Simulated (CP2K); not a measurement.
Single-point calculation, with input and output: BaO₂

The run: single-point calculation of BaO₂ (I4/mmm, 3 atoms in the cell). Method and program: DFT, PBE, Gaussian and plane waves, basis SZV-MOLOPT-SR-GTH, GTH potentials (CP2K 2026.2).

The structure derives from a Materials Project entry. The geometry comes from this level: r2SCAN.

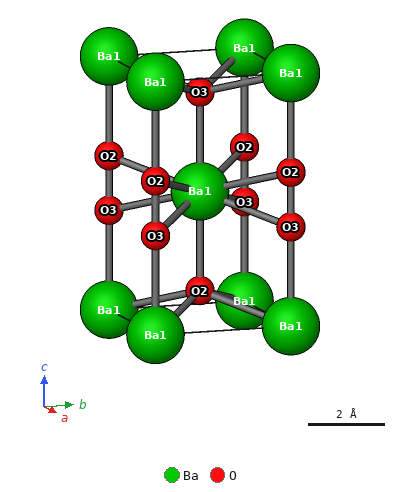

Fig. 1: The structure as given in the input (ball-and-stick view of the cell 2 times as large as that of the calculation, set on its symmetry axes, seen slightly off an axis; atoms are numbered from 1 in the order of the input).

## Summary

```tsv
quantity	value
outcome	converged
space group (tolerance 0.01 Å)	I4/mmm (139)
electrons treated	22
free energy	−1560.3044 eV
band gap	2.67 eV
pressure	23.49 GPa
largest force (length of the vector)	5.932 eV/Å
hardware	2 threads of Arm Neoverse V1, 24 GiB of memory available, shared host
wall time	8.1 s (CPU time 14 s)
peak memory	0.27 GiB
```

## Input file
```
&GLOBAL
 PROJECT run
 RUN_TYPE ENERGY_FORCE
 PRINT_LEVEL LOW
&END GLOBAL
&FORCE_EVAL
 METHOD QS
 STRESS_TENSOR ANALYTICAL
 &DFT
  BASIS_SET_FILE_NAME BASIS_MOLOPT
  POTENTIAL_FILE_NAME GTH_POTENTIALS
  &QS
   EXTRAPOLATION USE_GUESS
  &END QS
  &MGRID
   CUTOFF 500
   REL_CUTOFF 50
  &END MGRID
  &XC
   &XC_FUNCTIONAL PBE
   &END XC_FUNCTIONAL
  &END XC
  &KPOINTS
   SCHEME MONKHORST-PACK 5 5 5
   SYMMETRY F
   FULL_GRID F
  &END KPOINTS
  &SCF
   ADDED_MOS 9
   EPS_SCF 1e-6
   MAX_SCF 80
   &DIAGONALIZATION
   &END DIAGONALIZATION
   &MIXING
    METHOD BROYDEN_MIXING
    ALPHA 0.3
   &END MIXING
   &SMEAR
    METHOD FERMI_DIRAC
    ELECTRONIC_TEMPERATURE [K] 232
   &END SMEAR
   &PRINT
    &ITERATION_INFO
    &END ITERATION_INFO
   &END PRINT
  &END SCF
  &PRINT
   &BAND_STRUCTURE
    FILE_NAME bands.bs
    ADDED_MOS 6
    &KPOINT_SET
     UNITS B_VECTOR
     SPECIAL_POINT 0.00000000 0.00000000 0.00000000
     NPOINTS 0
    &END KPOINT_SET
    &KPOINT_SET
     UNITS B_VECTOR
     SPECIAL_POINT 0.00000000 0.00000000 0.50000000
     NPOINTS 0
    &END KPOINT_SET
    &KPOINT_SET
     UNITS B_VECTOR
     SPECIAL_POINT 0.25000000 0.25000000 0.25000000
     NPOINTS 0
    &END KPOINT_SET
    &KPOINT_SET
     UNITS B_VECTOR
     SPECIAL_POINT 0.00000000 0.50000000 0.00000000
     NPOINTS 0
    &END KPOINT_SET
    &KPOINT_SET
     UNITS B_VECTOR
     SPECIAL_POINT 0.50000000 0.50000000 -0.50000000
     NPOINTS 0
    &END KPOINT_SET
    &KPOINT_SET
     UNITS B_VECTOR
     SPECIAL_POINT 0.32721846 0.67278154 -0.32721846
     NPOINTS 0
    &END KPOINT_SET
    &KPOINT_SET
     UNITS B_VECTOR
     SPECIAL_POINT -0.32721846 0.32721846 0.32721846
     NPOINTS 0
    &END KPOINT_SET
    &KPOINT_SET
     UNITS B_VECTOR
     SPECIAL_POINT -0.15443693 0.15443693 0.50000000
     NPOINTS 0
    &END KPOINT_SET
    &KPOINT_SET
     UNITS B_VECTOR
     SPECIAL_POINT 0.50000000 0.50000000 -0.15443693
     NPOINTS 0
    &END KPOINT_SET
    &KPOINT_SET
     UNITS B_VECTOR
     SPECIAL_POINT 0.25000000 0.00000000 0.00000000
     NPOINTS 0
    &END KPOINT_SET
    &KPOINT_SET
     UNITS B_VECTOR
     SPECIAL_POINT 0.00000000 0.25000000 0.00000000
     NPOINTS 0
    &END KPOINT_SET
    &KPOINT_SET
     UNITS B_VECTOR
     SPECIAL_POINT 0.00000000 0.00000000 0.25000000
     NPOINTS 0
    &END KPOINT_SET
    &KPOINT_SET
     UNITS B_VECTOR
     SPECIAL_POINT 0.25000000 0.25000000 0.00000000
     NPOINTS 0
    &END KPOINT_SET
    &KPOINT_SET
     UNITS B_VECTOR
     SPECIAL_POINT 0.25000000 0.00000000 0.25000000
     NPOINTS 0
    &END KPOINT_SET
    &KPOINT_SET
     UNITS B_VECTOR
     SPECIAL_POINT 0.00000000 0.25000000 0.25000000
     NPOINTS 0
    &END KPOINT_SET
   &END BAND_STRUCTURE
  &END PRINT
 &END DFT
 &SUBSYS
  &CELL
   A 4.36020269 0.00000000 0.00000000
   B 1.03025797 4.23673648 0.00000000
   C -2.69523033 -2.11836824 2.69436764
  &END CELL
  &COORD
   SCALED
   Ba 0.00000000 0.00000000 0.00000000
   O 0.39205200 0.39205200 -0.00000000
   O 0.60794800 0.60794800 0.00000000
  &END COORD
  &KIND Ba
   BASIS_SET SZV-MOLOPT-SR-GTH
   POTENTIAL GTH-PBE
  &END KIND
  &KIND O
   BASIS_SET SZV-MOLOPT-SR-GTH
   POTENTIAL GTH-PBE
  &END KIND
 &END SUBSYS
 &PRINT
  &STRESS_TENSOR
  &END STRESS_TENSOR
  &FORCES
  &END FORCES
 &END PRINT
&END FORCE_EVAL
```

Launch command:
```bash
cp2k.psmp -i run.inp
```

## Log
```
9t9hmu

 CP2K| version string:                                       CP2K version 2026.2
 CP2K|            -lib tblite libvori libbqb
 CP2K| Input file name                                                   run.inp

 GLOBAL| Force Environment number                                              1
 GLOBAL| Cholesky decomposition library                                ScaLAPACK
 GLOBAL| Direct generalized diagonalization requested                          F
 GLOBAL| Matrix multiplication library                                 ScaLAPACK

 GENERATE|  Preliminary Number of Bonds generated:                             0
 GENERATE|  Achieved consistency in connectivity generation.

 *******************************************************************************
 *******************************************************************************
 **                                                                           **
 **     #####                         ##              ##                      **
 **    ##   ##            ##          ##              ##                      **
 **   ##     ##                       ##            ######                    **
 **   ##     ##  ##   ##  ##   #####  ##  ##   ####   ##    #####    #####    **
 **   ##     ##  ##   ##  ##  ##      ## ##   ##      ##   ##   ##  ##   ##   **
 **   ##  ## ##  ##   ##  ##  ##      ####     ###    ##   ######   ######    **
 **    ##  ###   ##   ##  ##  ##      ## ##      ##   ##   ##       ##        **
 **     #######   #####   ##   #####  ##  ##  ####    ##    #####   ##        **
 **           ##                                                    ##        **
 **                                                                           **
 **                                                ... make the atoms dance   **
 **                                                                           **
 **                      J. Chem. Phys. 152, 194103 (2020)                    **
 **                                                                           **
 *******************************************************************************

 *** available. The full set of unoccupied MOs will be used. Use           ***
 *** 'ADDED_MOS -1' to always use all available MOs and to get rid of this ***
 *** warning.                                                              ***

 TOTAL NUMBERS AND MAXIMUM NUMBERS

  Total number of            - Atomic kinds:                                   2
                             - Atoms:                                          3
                             - Shell sets:                                     3
                             - Shells:                                         7
                             - Primitive Cartesian functions:                 16
                             - Cartesian basis functions:                     13
                             - Spherical basis functions:                     13

  Maximum angular momentum of- Orbital basis functions:                        1
                             - Local part of the GTH pseudopotential:          2
                             - Non-local part of the GTH pseudopotential:      3

 SCF PARAMETERS         Density guess:                                    ATOMIC
                        --------------------------------------------------------
                        max_scf:                                              80
                        max_scf_history:                                       0
                        max_diis:                                              4
                        --------------------------------------------------------
                        eps_scf:                                        1.00E-06
                        eps_scf_history:                                0.00E+00
                        eps_diis:                                       1.00E-01
                        eps_eigval:                                     1.00E-05
                        --------------------------------------------------------
                        level_shift [a.u.]:                             0.000000
                        added MOs                                         2    0
                        --------------------------------------------------------
                        Mixing method:                            BROYDEN_MIXING
                                                charge density mixing in g-space
                        --------------------------------------------------------
                        Smear method:                                FERMI_DIRAC
                        Electronic temperature [K]:                        232.0
                        Electronic temperature [a.u.]:                  7.35E-04
                        Accuracy threshold:                             1.00E-10
                        --------------------------------------------------------
                        No outer SCF

 Extrapolation method: initial_guess

 Number of electrons:                                                         22
 Number of occupied orbitals:                                                 11
 Number of molecular orbitals:                                                13

 Number of orbital functions:                                                 13
 Number of independent orbital functions:                                     13

 SCF WAVEFUNCTION OPTIMIZATION

  ------------------------------------------------------------------------------
     1 NoMix/Diag. 0.30E+00    0.4     1.88040517       -57.9134780776 -5.79E+01
     2 Broy./Diag. 0.30E+00    0.5     0.06047302       -54.9507130091  2.96E+00
     3 Broy./Diag. 0.30E+00    0.5     0.41001408       -57.1168272443 -2.17E+00
     4 Broy./Diag. 0.30E+00    0.5     0.04959071       -57.4363392282 -3.20E-01
     5 Broy./Diag. 0.30E+00    0.6     0.00598881       -57.3594987129  7.68E-02
     6 Broy./Diag. 0.30E+00    0.6     0.00545898       -57.3416336299  1.79E-02
     7 Broy./Diag. 0.30E+00    0.6     0.00169121       -57.3395090282  2.12E-03
     8 Broy./Diag. 0.30E+00    0.6     0.00003009       -57.3403212547 -8.12E-04
     9 Broy./Diag. 0.30E+00    0.6     0.00001234       -57.3401817809  1.39E-04
    10 Broy./Diag. 0.30E+00    0.6     0.00000319       -57.3401353137  4.65E-05
    11 Broy./Diag. 0.30E+00    0.5     0.00000141       -57.3401229176  1.24E-05
    12 Broy./Diag. 0.30E+00    0.6     0.00000002       -57.3401251152 -2.20E-06

  *** SCF run converged in    12 steps ***

  Electronic density on regular grids:        -21.9999999896        0.0000000104
  Core density on regular grids:               21.9999999984       -0.0000000016
  Total charge density on r-space grids:        0.0000000088
  Total charge density g-space grids:           0.0000000088

  Overlap energy of the core charge distribution:               0.00000000000001
  Self energy of the core charge distribution:               -135.29219041241961
  Core Hamiltonian energy:                                     36.60259772657577
  Hartree energy:                                              52.63206866905600
  Exchange-correlation energy:                                -11.28260109839320
  Electronic entropic energy:                                  -0.00000000000000
  Fermi energy:                                                 0.48639218123605

  Total energy:                                               -57.34012511518105
  Total energy (extrapolated to T->0):                        -57.34012511518105

 KPOINTS| Band Structure Calculation
 KPOINTS| Number of k-point sets                                              15
 KPOINTS| Number of added MOs/bands                                            6
 KPOINTS| Number of k-points in set    1                                       1
 KPOINTS| In units of b-vector [2pi/Bohr]
 KPOINTS| Special point     1 not specifi     0.000000     0.000000     0.000000
 KPOINTS| Time for k-point line                                            0.002
 KPOINTS| Number of k-points in set    2                                       1
 KPOINTS| In units of b-vector [2pi/Bohr]
 KPOINTS| Special point     1 not specifi     0.000000     0.000000     0.500000
 KPOINTS| Time for k-point line                                            0.002
 KPOINTS| Number of k-points in set    3                                       1
 KPOINTS| In units of b-vector [2pi/Bohr]
 KPOINTS| Special point     1 not specifi     0.250000     0.250000     0.250000
 KPOINTS| Time for k-point line                                            0.002
 KPOINTS| Number of k-points in set    4                                       1
 KPOINTS| In units of b-vector [2pi/Bohr]
 KPOINTS| Special point     1 not specifi     0.000000     0.500000     0.000000
 KPOINTS| Time for k-point line                                            0.002
 KPOINTS| Number of k-points in set    5                                       1
 KPOINTS| In units of b-vector [2pi/Bohr]
 KPOINTS| Special point     1 not specifi     0.500000     0.500000    -0.500000
 KPOINTS| Time for k-point line                                            0.002
 KPOINTS| Number of k-points in set    6                                       1
 KPOINTS| In units of b-vector [2pi/Bohr]
 KPOINTS| Special point     1 not specifi     0.327218     0.672782    -0.327218
 KPOINTS| Time for k-point line                                            0.002
 KPOINTS| Number of k-points in set    7                                       1
 KPOINTS| In units of b-vector [2pi/Bohr]
 KPOINTS| Special point     1 not specifi    -0.327218     0.327218     0.327218
 KPOINTS| Time for k-point line                                            0.002
 KPOINTS| Number of k-points in set    8                                       1
 KPOINTS| In units of b-vector [2pi/Bohr]
 KPOINTS| Special point     1 not specifi    -0.154437     0.154437     0.500000
 KPOINTS| Time for k-point line                                            0.002
 KPOINTS| Number of k-points in set    9                                       1
 KPOINTS| In units of b-vector [2pi/Bohr]
 KPOINTS| Special point     1 not specifi     0.500000     0.500000    -0.154437
 KPOINTS| Time for k-point line                                            0.002
 KPOINTS| Number of k-points in set   10                                       1
 KPOINTS| In units of b-vector [2pi/Bohr]
 KPOINTS| Special point     1 not specifi     0.250000     0.000000     0.000000
 KPOINTS| Time for k-point line                                            0.002
 KPOINTS| Number of k-points in set   11                                       1
 KPOINTS| In units of b-vector [2pi/Bohr]
 KPOINTS| Special point     1 not specifi     0.000000     0.250000     0.000000
 KPOINTS| Time for k-point line                                            0.002
 KPOINTS| Number of k-points in set   12                                       1
 KPOINTS| In units of b-vector [2pi/Bohr]
 KPOINTS| Special point     1 not specifi     0.000000     0.000000     0.250000
 KPOINTS| Time for k-point line                                            0.002
 KPOINTS| Number of k-points in set   13                                       1
 KPOINTS| In units of b-vector [2pi/Bohr]
 KPOINTS| Special point     1 not specifi     0.250000     0.250000     0.000000
 KPOINTS| Time for k-point line                                            0.002
 KPOINTS| Number of k-points in set   14                                       1
 KPOINTS| In units of b-vector [2pi/Bohr]
 KPOINTS| Special point     1 not specifi     0.250000     0.000000     0.250000
 KPOINTS| Time for k-point line                                            0.002
 KPOINTS| Number of k-points in set   15                                       1
 KPOINTS| In units of b-vector [2pi/Bohr]
 KPOINTS| Special point     1 not specifi     0.000000     0.250000     0.250000
 KPOINTS| Time for k-point line                                            0.002

 ENERGY| Total FORCE_EVAL ( QS ) energy [hartree]            -57.340127982662899

 FORCES| Atomic forces [hartree/bohr]
 FORCES|   Atom     x               y               z               |f|
 FORCES|      1  1.24030142E-08  7.36391051E-09  1.90859343E-14   1.44243523E-08
 FORCES|      2 -9.06989316E-02 -7.12861340E-02 -3.45175840E-06   1.15360345E-01
 FORCES|      3  9.06989192E-02  7.12861267E-02  3.45175830E-06   1.15360330E-01
 FORCES| Sum    -9.21639154E-12 -2.27234898E-13 -8.57111462E-14
 FORCES| Total atomic force                                       9.21959083E-12

 STRESS| Analytical stress tensor [bar]
 STRESS|                        x                   y                   z
 STRESS|      x        3.12735398031E+05   1.32833956402E+05  -2.85907718871E+01
 STRESS|      y        1.32833956402E+05   2.48131462937E+05  -2.24715031111E+01
 STRESS|      z       -2.85907718871E+01  -2.24715031111E+01   1.43717172985E+05
 STRESS| 1/3 Trace                                             2.34861344651E+05
 STRESS| Determinant                                           8.61651000707E+15

 STRESS| Eigenvectors and eigenvalues of the analytical stress tensor [bar]
 STRESS|                        1                   2                   3
 STRESS| Eigenvalues   1.43717168148E+05   1.43728357130E+05   4.17138508675E+05
 STRESS|      x           0.000100225173     -0.617944392650      0.786221799206
 STRESS|      y           0.000087710180      0.786221805563      0.617944386465
 STRESS|      z           0.999999991131     -0.000007026073     -0.000132999231
```

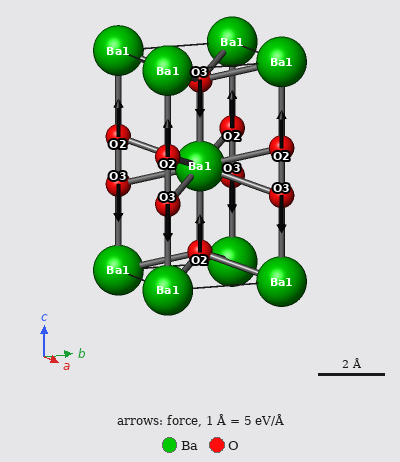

Fig. 2: Forces on the atoms as black arrows (ball-and-stick view of the cell 2 times as large as that of the calculation, set on its symmetry axes, seen slightly off an axis; atoms are numbered from 1 in the order of the input). The largest act on O2, O3 (5.93 eV/Å). The geometry is not a stationary point of this energy.
